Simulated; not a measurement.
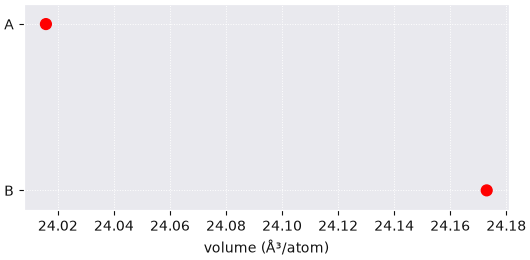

The picture above shows the volume by functional for YCI, space group C2/m (No. 12). The labels are replaced by letters. In alphabetical order the cases are: PBE+D3(BJ); PBEsol.

Cell as given: a = 4.108 Å, b = 4.108 Å, c = 10.403 Å, α = 93.05°, β = 93.05°, γ = 56.25°; 6 atoms.

Method: volume and cell lengths of one structure relaxed by several density functionals; plane waves with PAW datasets, Γ-centred k mesh. All runs: no spin polarisation.

occupations Gaussian; smearing width 0.1 eV.

The space group named is that of the starting cell.

Which letter stands for which functional?

A: PBE+D3(BJ) (24.0 Å³/atom); B: PBEsol (24.2 Å³/atom).

Time and hardware: of two of the runs behind this (inputs of 6 atoms), the shorter needed 2.8 min of wall time and the longer 3.6 min, on one thread (processor not recorded). The program was a development build.
